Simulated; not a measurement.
**Zn$_{31}$O$_{32}$ (charge −2): single-point calculation (part 1 of 2)**

Zn$_{31}$O$_{32}$ (defect cell, 63 atoms in the cell, total charge −2), computed with DFT PBE, scalar-relativistic, plane waves, PAW, spin-polarised.

The structure derives from a Materials Project entry.

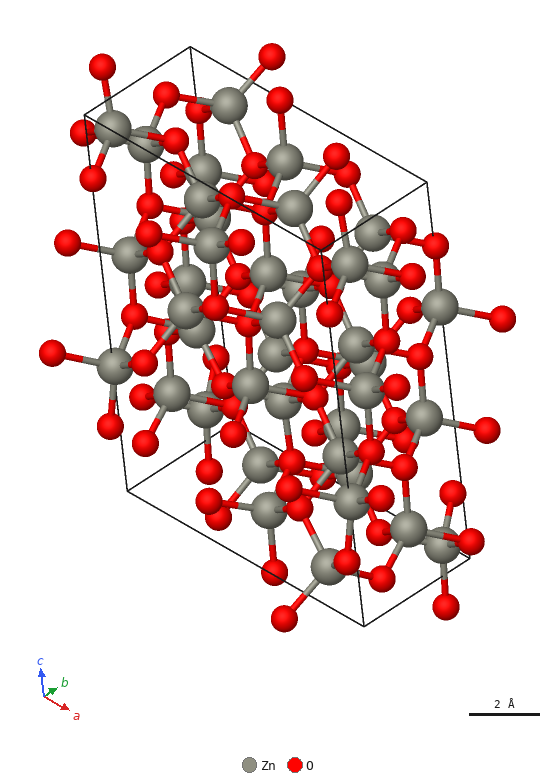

The structure as given in the input (ball-and-stick view of the cell of the calculation, seen slightly off an axis; bonded neighbours outside the cell are drawn too).

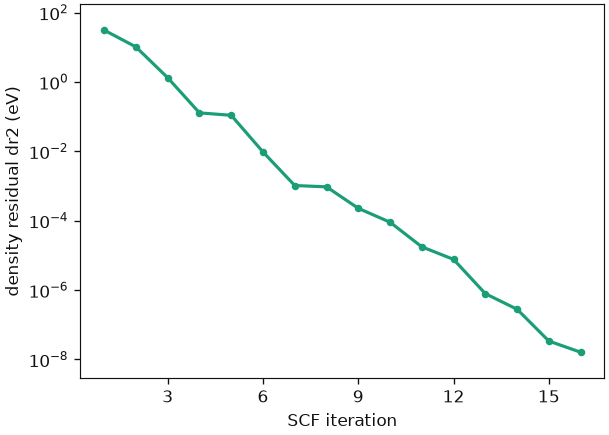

Convergence of the self-consistent field: density residual dr2 against the SCF iteration. The residual falls at every step.

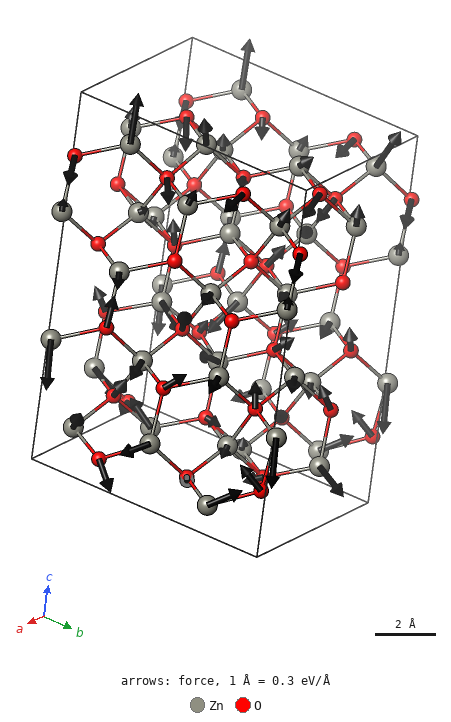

Forces on the atoms as black arrows (ball-and-stick view of the cell of the calculation, seen slightly off an axis); the smallest are left out. The largest act on Zn4, Zn23 (0.53 eV/Å); Zn29 (0.52 eV/Å); Zn1 (0.46 eV/Å); Zn17 (0.45 eV/Å), among others. Atoms are counted from 1 in the order of the input and aren't labelled in the picture. The geometry is not a stationary point of this energy.

The input and output of the run follow.

Input:
```yaml
crystal:
  lattice:
    - [5.51757, 5.51757, -3.258779]
    - [-5.51757, 5.51757, 3.258779]
    - [5.51757, -5.51757, 9.776337]
  atoms:
    - { symbol: Zn, position: [0.1823808401, 0.4183684863, 0.4184932277] }
    - { symbol: Zn, position: [0.6876065847, 0.6782323951, 0.1712237954] }
    - { symbol: Zn, position: [0.182435862, 0.6702717346, 0.6713085344] }
    - { symbol: Zn, position: [0.1848906128, 0.9237490823, 0.9235727516] }
    - { symbol: Zn, position: [0.6828153391, 0.9183756715, 0.4215851269] }
    - { symbol: Zn, position: [0.6816242486, 0.1696739135, 0.6692238522] }
    - { symbol: Zn, position: [0.6869962815, 0.4184191914, 0.9227145548] }
    - { symbol: Zn, position: [0.8159305226, 0.3286795524, 0.3281366442] }
    - { symbol: Zn, position: [0.8152678115, 0.5776551227, 0.5776556177] }
    - { symbol: Zn, position: [0.3181919844, 0.8301680402, 0.3291330331] }
    - { symbol: Zn, position: [0.8177424428, 0.829165524, 0.8299104776] }
    - { symbol: Zn, position: [0.8312615463, 0.0834669369, 0.0834487226] }
    - { symbol: Zn, position: [0.3183662458, 0.0797050323, 0.5799224159] }
    - { symbol: Zn, position: [0.3201703113, 0.3304335179, 0.8299520146] }
    - { symbol: Zn, position: [0.3198134971, 0.5782333863, 0.079909882] }
    - { symbol: Zn, position: [0.4943245638, 0.9910343607, 0.1700565152] }
    - { symbol: Zn, position: [0.4910906941, 0.2351458209, 0.4150486942] }
    - { symbol: Zn, position: [0.0017523979, 0.4883847432, 0.1721392677] }
    - { symbol: Zn, position: [0.5002702808, 0.4867536211, 0.6704757047] }
    - { symbol: Zn, position: [0.5032543547, 0.739824023, 0.9224927647] }
    - { symbol: Zn, position: [0.0011859228, 0.7389291236, 0.4215112061] }
    - { symbol: Zn, position: [0.0014696294, 0.9877198927, 0.670930597] }
    - { symbol: Zn, position: [0.0014367777, 0.2363324871, 0.9208357987] }
    - { symbol: Zn, position: [0.4966392221, 0.2618354963, 0.0804866967] }
    - { symbol: Zn, position: [0.491882633, 0.5059285925, 0.3248079145] }
    - { symbol: Zn, position: [0.0038027299, 0.7646567781, 0.0791005192] }
    - { symbol: Zn, position: [0.4983239954, 0.7599806329, 0.5785600644] }
    - { symbol: Zn, position: [0.5027249925, 0.0125959601, 0.8315188081] }
    - { symbol: Zn, position: [0.0021346697, 0.0150593261, 0.3300027825] }
    - { symbol: Zn, position: [-0.0005672642, 0.2616373279, 0.5797003223] }
    - { symbol: Zn, position: [0.0008675137, 0.5110861447, 0.8291718459] }
    - { symbol: O, position: [0.503352092, 0.0109568265, 0.3303612637] }
    - { symbol: O, position: [0.4999941173, 0.2607163003, 0.5777658773] }
    - { symbol: O, position: [0.000580338, 0.5129756686, 0.3304397679] }
    - { symbol: O, position: [0.5032629918, 0.5126026035, 0.8304420199] }
    - { symbol: O, position: [0.499711859, 0.7633273345, 0.0804621167] }
    - { symbol: O, position: [0.000380012, 0.7611684607, 0.579936535] }
    - { symbol: O, position: [0.0008341166, 0.0106193013, 0.8290379562] }
    - { symbol: O, position: [-0.0316588782, 0.268806474, 0.0667594405], spin: 0.15 }
    - { symbol: O, position: [0.506840835, 0.4922015464, 0.1712775543] }
    - { symbol: O, position: [0.4989815576, 0.7361667843, 0.4198511223] }
    - { symbol: O, position: [-0.0273330751, 0.9689723791, 0.1681657224], spin: 0.16 }
    - { symbol: O, position: [0.4998713475, 0.9870861975, 0.6709728761] }
    - { symbol: O, position: [0.501177541, 0.2391829975, 0.921268467] }
    - { symbol: O, position: [-0.0001190169, 0.2395288803, 0.4216671808] }
    - { symbol: O, position: [-0.0007615126, 0.4879792403, 0.6701404209] }
    - { symbol: O, position: [0.002001124, 0.7377457396, 0.9197696242] }
    - { symbol: O, position: [0.6836188785, 0.1701671351, 0.1703663954], spin: 0.05 }
    - { symbol: O, position: [0.6815765487, 0.4194380798, 0.4193640284] }
    - { symbol: O, position: [0.1838440401, 0.6704014645, 0.1705507215] }
    - { symbol: O, position: [0.6823335996, 0.6704016396, 0.6705274276] }
    - { symbol: O, position: [0.6843805808, 0.9213855916, 0.9217512204] }
    - { symbol: O, position: [0.1836963178, 0.9217695183, 0.4208487234] }
    - { symbol: O, position: [0.1833629664, 0.1714066712, 0.6710994667] }
    - { symbol: O, position: [0.1834606965, 0.4195984614, 0.9208309825] }
    - { symbol: O, position: [0.3242971787, 0.0778235245, 0.0758988224], spin: 0.2 }
    - { symbol: O, position: [0.3217689752, 0.3359242054, 0.3351521704], spin: 0.19 }
    - { symbol: O, position: [0.8194878711, 0.5820415834, 0.0795204325], spin: 0.05 }
    - { symbol: O, position: [0.3166093126, 0.5779596803, 0.5797034221] }
    - { symbol: O, position: [0.3183376782, 0.8288501018, 0.829614895] }
    - { symbol: O, position: [0.8198104249, 0.8304164723, 0.3324571575] }
    - { symbol: O, position: [0.818434499, 0.0780373939, 0.5799610862] }
    - { symbol: O, position: [0.8174074229, 0.3293046739, 0.8265332968] }
magnetization:
  spin_polarized: true
total_charge: -2
basis:
  ecutwfc: 420
  fft_grid_basis: typed
kpoints:
  mp_grid: { grid: [2, 2, 2] }
hamiltonian:
  xc: pbe
  pseudopotentials: { kind: paw }
scf:
  occupations: { method: gaussian, width: 0.05 }
output:
  forces: true
  stress: false
  eigenvalues: true
  bader: true
  write_density: true
  volumetric_format: npy
  populations: true
```

Run as:
```bash
dft run input.yaml --threads 8 --pin off --max-ram 16384MiB --backend cpu --events-out ev --progress --plain --runs-dir out
```

What the program printed:
```
Engine: dft, aarch64-unknown-linux-gnu
Pseudopotentials: kind: paw
Pseudopotential: Zn, paw, valence charge 12, recommended cutoff 420 eV (normal), Zn.paw
Pseudopotential: O, paw, valence charge 6, recommended cutoff 420 eV (normal), O.paw
Functional definition: PBE
  parameter kappa = 0.804
  parameter beta = 0.06672455060314922
  exchange = pbe_x(kappa = kappa, mu = beta*pi^2/3)
  correlation = pbe_c(beta = beta)
Crystal: 63 atoms, lattice volume = 793.671 Å³
Basis set: ecut = 420 eV, 15551 PW (Γ), exchange–correlation on 120×120×180 points (8 copies of the dense FFT grid, shifted against one another)
Bands: 347, of which v1, the nominal top of the filled ones, is band 283 counted from 1 (282 counted from 0)
Symmetry: 1 space group operations
Space group: P1 (ITA 1), of the structure as read, at distance tolerance 9.3e-5 Å
Magnetic group: BNS 1.1 (UNI 1), of the structure as read, at distance tolerance 9.3e-5 Å
k-points: 8
Non-local potential: Zn, projectors of the file, l = 0: 2, l = 1: 2, l = 2: 3, l = 3: 1
Non-local potential: O, projectors of the file, l = 0: 2, l = 1: 2, l = 2: 1
PAW form: soft (Blöchl's): semilocal exchange-correlation on the pseudo side does not see the compensation charge
PAW one-centre angular grid: Zn, 590 points (default); XC on 64 Gauss nodes
PAW one-centre angular grid: O, 110 points (default); XC on 64 Gauss nodes
Initial density: superposition of atomic densities (chi_scale 0.1, normalization cell, long waves kept (reshape's long-wave potential 0.30 eV rms))
Starting moments: Σ|m| = 0.8 μB on 6 of 63 sites
Initial wavefunctions: pseudopotential atomic-orbital guess
Functional: x = pbe(κ = 0.804, μ = 0.2195149727645171), c = pbe(β = 0.06672455060314922)
SCF iter   1: F=—  HF=-121049.664294 eV  |F-HF|=—  |Δ(HF+E_count)|=         —  Δρ=4.28e-2 (↑4.28e-2 ↓4.28e-2)  dr2=3.11e1  dr2_m=7.51e-2  M=0.000 μB ∫|m|=0.233 μB  β_m=0.30  ethr=3.10e-3  ⟨swp⟩=5.9  Hψ=20126  notcnv=0  defer=11
preconditioner: auto → Resta (q_TF=auto, 2.579 Å⁻¹)  ε∞=6.3  [insulator: Δε(μ)=0.977 eV  Ē_g=13.645 eV  σ=0.050 eV  W_gap=1.00  n_scr=238 (ndim 8)  ℏωp=31.4 eV  f_vac=0.018  D(μ)=0.00/eV (n_scr^D=0)  ε∞_Penn≈6.3]
spin=Collinear: Resta preconditioning applied to the charge; magnetization (m = ρ↑ − ρ↓) channel mixes plain (no charge-response kernel on spin).
SCF iter   2: F=—  HF=-121042.609194 eV  |F-HF|=—  |Δ(HF+E_count)|=    7.06e0  Δρ=2.31e-2 (↑2.31e-2 ↓2.31e-2)  dr2=1.02e1  dr2_m=4.24e-2  M=0.000 μB ∫|m|=0.185 μB  β_m=0.30  ethr=3.10e-3  ⟨swp⟩=2.3  Hψ=10357  notcnv=0  defer=944
SCF iter   3: F=—  HF=-121040.243937 eV  |F-HF|=—  |Δ(HF+E_count)|=    2.37e0  Δρ=7.11e-3 (↑7.11e-3 ↓6.90e-3)  dr2=1.32e0  dr2_m=2.40e-2  M=0.000 μB ∫|m|=0.150 μB  β_m=0.30  ethr=1.80e-3  ⟨swp⟩=2.4  Hψ=9368  notcnv=0  defer=942
SCF iter   4: F=—  HF=-121039.810507 eV  |F-HF|=—  |Δ(HF+E_count)|=   4.33e-1  Δρ=3.12e-3 (↑3.12e-3 ↓2.98e-3)  dr2=1.28e-1  dr2_m=1.36e-2  M=0.000 μB ∫|m|=0.120 μB  β_m=0.30  ethr=2.32e-4  ⟨swp⟩=2.0  Hψ=8819  notcnv=0  defer=942
SCF iter   5: F=—  HF=-121039.931884 eV  |F-HF|=—  |Δ(HF+E_count)|=   1.21e-1  Δρ=3.10e-3 (↑3.04e-3 ↓3.10e-3)  dr2=1.09e-1  dr2_m=7.99e-3  M=0.000 μB ∫|m|=0.096 μB  β_m=0.30  ethr=2.26e-5  ⟨swp⟩=2.4  Hψ=8579  notcnv=0  defer=942
SCF iter   6: F=—  HF=-121039.963013 eV  |F-HF|=—  |Δ(HF+E_count)|=   3.11e-2  Δρ=1.21e-3 (↑9.78e-4 ↓1.21e-3)  dr2=9.56e-3  dr2_m=4.73e-3  M=0.000 μB ∫|m|=0.077 μB  β_m=0.30  ethr=1.92e-5  ⟨swp⟩=2.6  Hψ=8364  notcnv=0  defer=942
SCF iter   7: F=—  HF=-121039.958100 eV  |F-HF|=—  |Δ(HF+E_count)|=   4.91e-3  Δρ=7.32e-4 (↑7.32e-4 ↓6.69e-4)  dr2=1.03e-3  dr2_m=2.82e-3  M=0.000 μB ∫|m|=0.062 μB  β_m=0.30  ethr=1.69e-6  ⟨swp⟩=2.0  Hψ=8658  notcnv=0  defer=942
Mixer restart at iter 7: flushing history
spin-set hold released at iteration 7 (site moments contracting): the magnetisation degrees of freedom join the quasi-Newton model from the next iteration; the mixer history was flushed
SCF iter   8: F=—  HF=-121039.962139 eV  |F-HF|=—  |Δ(HF+E_count)|=   4.04e-3  Δρ=5.79e-4 (↑5.79e-4 ↓5.59e-4)  dr2=9.44e-4  dr2_m=1.69e-3  M=0.000 μB ∫|m|=0.049 μB  β_m=0.65  ethr=1.83e-7  ⟨swp⟩=2.0  Hψ=8658  notcnv=0  defer=942
SCF iter   9: F=—  HF=-121039.968023 eV  |F-HF|=—  |Δ(HF+E_count)|=   5.88e-3  Δρ=1.52e-4 (↑1.52e-4 ↓1.13e-4)  dr2=2.27e-4  dr2_m=3.88e-5  M=0.000 μB ∫|m|=0.010 μB  β_m=0.57  ethr=1.67e-7  ⟨swp⟩=2.0  Hψ=9109  notcnv=0  defer=942
SCF iter  10: F=—  HF=-121039.967687 eV  |F-HF|=—  |Δ(HF+E_count)|=   3.37e-4  Δρ=5.23e-5 (↑4.97e-5 ↓5.23e-5)  dr2=9.02e-5  dr2_m=2.94e-6  M=0.000 μB ∫|m|=0.004 μB  β_m=0.69  ethr=4.02e-8  ⟨swp⟩=2.0  Hψ=9331  notcnv=0  defer=942
SCF iter  11: F=—  HF=-121039.968051 eV  |F-HF|=—  |Δ(HF+E_count)|=   3.64e-4  Δρ=2.92e-5 (↑2.14e-5 ↓2.92e-5)  dr2=1.76e-5  dr2_m=1.78e-6  M=0.000 μB ∫|m|=0.002 μB  β_m=0.84  ethr=1.59e-8  ⟨swp⟩=2.0  Hψ=9208  notcnv=0  defer=942
SCF iter  12: F=—  HF=-121039.968068 eV  |F-HF|=—  |Δ(HF+E_count)|=   1.65e-5  Δρ=2.24e-5 (↑2.24e-5 ↓1.44e-5)  dr2=7.64e-6  dr2_m=3.00e-7  M=0.000 μB ∫|m|=0.001 μB  β_m=0.82  ethr=3.10e-9  ⟨swp⟩=2.0  Hψ=9147  notcnv=0  defer=942
SCF iter  13: F=—  HF=-121039.968071 eV  |F-HF|=—  |Δ(HF+E_count)|=   2.92e-6  Δρ=5.17e-6 (↑5.17e-6 ↓4.11e-6)  dr2=7.86e-7  dr2_m=4.40e-9  M=0.000 μB ∫|m|=0.000 μB  β_m=0.80  ethr=1.35e-9  ⟨swp⟩=2.0  Hψ=8823  notcnv=0  defer=942
SCF iter  14: F=—  HF=-121039.968071 eV  |F-HF|=—  |Δ(HF+E_count)|=   2.50e-7  Δρ=3.73e-6 (↑2.62e-6 ↓3.73e-6)  dr2=2.79e-7  dr2_m=8.00e-9  M=0.000 μB ∫|m|=0.000 μB  β_m=0.74  ethr=1.39e-10  ⟨swp⟩=2.0  Hψ=9037  notcnv=0  defer=942
SCF iter  15: F=—  HF=-121039.968071 eV  |F-HF|=—  |Δ(HF+E_count)|=   1.55e-8  Δρ=1.21e-6 (↑1.21e-6 ↓1.06e-6)  dr2=3.38e-8  dr2_m=5.57e-9  M=0.000 μB ∫|m|=0.000 μB  β_m=0.87  ethr=1.77e-11  ⟨swp⟩=10.5  Hψ=27810  notcnv=0
SCF iter  16: F=-121039.968071 eV  HF=-121039.968071 eV  |F-HF|=1.45e-8  |Δ(HF+E_count)|=   2.83e-8  Δρ=8.34e-7 (↑7.86e-7 ↓8.34e-7)  dr2=1.61e-8  dr2_m=3.71e-10  M=0.000 μB ∫|m|=0.000 μB  ethr=5.98e-12  ⟨swp⟩=3.0  Hψ=14191  notcnv=0
SCF 1 converged in 16 iterations: F = -121039.968071 eV  dr2 = 1.61e-8
  greatest PAW one-centre occupation: 0.988 electrons in one spin orbital (limit 2), on the Zn atom at site 28 (counted from 0), in its partial waves of l = 2
WARN: the starting moments were not kept: the SCF closed with an absolute magnetisation of 3.0e-5 μB, where they sum to 0.8 μB in size (6 sites). That is at most 0.1 of that sum. Measured as dr2_m measures the in/out step, that magnetisation stands 9.1e-11 eV from none, at or under the dr2_threshold of 1.0e-7 eV: it is no larger than a step whose dr2_m would equal this threshold. The system may hold no moment; this SCF shows only that its start led to no more than that. To try another start: raise the starting moments (crystal.atoms[].spin, magnetization.per_species, magnetization.initial_magnetization, or on a non-collinear deck that types none of these the spinor_matrix: blocks that start its atoms; where the total moment is fixed, keep their sum and leave initial_magnetization as it is; typed ones take the place of any that the run laid by itself, positive ones on a crystal's lanthanoids without a Hubbard term where scf.initial_density.shell_occupations: [] is typed) or, if the notice of its spin-set hold's release reads "site moments contracting" or "site moments show no strong build", lengthen the hold (scf.mixing.spin_hold: { on: { confirm: 4 } }). Each may lead to a state that holds a moment. A second SCF, from the converged charge density, with the starting moments and any scf.initial_density.shell_occupations laid on it anew, would have followed, and was not run: the deck does not ask for one (magnetization.retry_lost_moments is false, the default). To let it run, set magnetization.retry_lost_moments: true and run the deck again, where that key's refused combinations let it; where memory then withholds it, that run's warning says so.
SCF converged after 16 iterations
Magnetization: 0.0000 μB (283.0000 up, 283.0000 down)
Absolute magnetization: 0.0000 μB (∫|ρ↑−ρ↓|, with the PAW one-centre terms)
Spin contamination: 0.0000 ħ² per cell (⟨S²⟩ above its minimum at these occupations)
Per-site moments (μB) at R_I (Å): [(-1.7214537176362712e-8, 0.776932249808026), (-1.1568715603056793e-9, 0.798699274943982), (1.9498157265617424e-10, 0.7992272312166997), (-1.7499670054105777e-8, 0.7767516447516007), (-2.77114878798786e-11, 0.795276054564809), (-3.712098053019795e-10, 0.7970061845852051), (-1.3770326428397205e-9, 0.7980593702029465), (-2.2288737121735496e-9, 0.7951382254251818), (-1.3922910635980116e-9, 0.7973963267942987), (1.4555642676200675e-10, 0.8005436607794859), (7.102516041156682e-10, 0.7987558679358682), (-1.905421467766882e-8, 0.7858425161418597), (-4.158704109944902e-10, 0.8003359584211346), (-2.9519117532953677e-10, 0.801700566836507), (3.107390174366109e-10, 0.8021351833160338), (5.7627251299526626e-9, 0.7999468681404301), (2.897203491994371e-9, 0.7980581527982794), (-1.1452469566812375e-8, 0.7762759498274328), (-2.764336043968089e-9, 0.8018575887479444), (-1.6402672795637082e-9, 0.8005817745105533), (-2.648019606155613e-10, 0.798527452125486), (-2.2725458308693938e-10, 0.7983037047137003), (-1.0260494896650385e-8, 0.7762087431980557), (6.29001160406862e-9, 0.8007963793423888), (1.4638900558845565e-9, 0.7983671532677135), (-1.2558265790145835e-8, 0.7773041585322212), (-2.6447670432698994e-9, 0.800849158747841), (-2.2089578895061377e-9, 0.8006561916891348), (-1.0690683799054172e-8, 0.7767962085653517), (-4.769465823210024e-10, 0.7982117328498708), (1.854760797322557e-11, 0.7992063426232595), (1.1882994294209241e-7, 0.7987148228427136), (1.040989768490159e-7, 0.8018575887479444), (1.4116845877970095e-7, 0.798527452125486), (4.30087725899479e-8, 0.8019917402198046), (1.6183987543839196e-7, 0.8005817745105533), (2.5545002275400734e-8, 0.7995835829107507), (1.0395763266948649e-7, 0.7983037047137003), (-2.1397497244405605e-6, 0.7762087431980557), (1.3957132055876116e-7, 0.7983671532677135), (1.1024802530315154e-7, 0.800849158747841), (-2.31592887793224e-6, 0.7767962085653517), (3.004068862864893e-8, 0.8029947509467168), (1.397106998570741e-7, 0.8006561916891348), (1.2553480905999785e-7, 0.7982117328498708), (2.7053735905345783e-8, 0.7995204496562995), (1.2199744105992855e-7, 0.7992063426232595), (-4.5051537121791874e-7, 0.7951382254251818), (1.5901515928380632e-7, 0.7973963267942987), (1.4484900810767653e-7, 0.8005436607794859), (2.5845637717799716e-8, 0.8016413449805102), (1.0943354329898137e-7, 0.7987558679358682), (6.80027823033694e-8, 0.8003359584211346), (1.807488062269895e-8, 0.8006280533275466), (7.177050898693591e-8, 0.801700566836507), (-3.640818322469651e-6, 0.7767516447516007), (-3.515178241707058e-6, 0.776932249808026), (-4.938838021740288e-7, 0.7980593702029465), (1.1401171496382653e-7, 0.8003876621708518), (1.2220706682102266e-7, 0.7992272312166997), (9.453772197576761e-8, 0.795276054564809), (2.6746105902339656e-8, 0.7993404065655019), (9.262837521405463e-8, 0.7970061845852051)]
Free energy (F): -121039.968071 eV
Harris-Foulkes:  -121039.968071 eV  (|F-HF|=1.45e-8)
Internal energy: -121039.968071 eV  (E = F + TS)
E sigma→0 (E₀):  -121039.968071 eV
Fermi energy:    7.114752 eV
--- Per-component energies (eV) ---
  E_band       = 567.927120
  E_kinetic    = 9682.114939
  E_local      = -66398.137443  (includes V_loc(G=0)·N_el)
  E_nonlocal   = 20752.591339
  E_hartree    = 27401.806346
  E_xc         = -6601.169482
  E_vxc        = -4609.898504  (∫ρ·V_xc dr)
  E_paw        = -61854.888632  (= ΣΔE_a)
  E_vpaw       = -13662.424969  (= ΣTr[D̂ρ^β])
  E_aug_tail   = 0.066588  (compensation charges beyond the density's cutoff)
  E_ewald      = -44022.351726
  E_smearing   = -0.000000  (= −TS)
  E_closure    = -0.000000  (closes the sum)
  E_deformation_potential = -26.392870  (in the stress; not in F)
  Σ components = -121039.968071   (vs F -121039.968071, Δ=0.00e0)
```

Run time: the run behind this (63 atoms in its input) needed 3.2 min on 8 threads of Arm Neoverse V2, with a peak memory of 10 GiB. The host was shared with other jobs. The program was a development build.
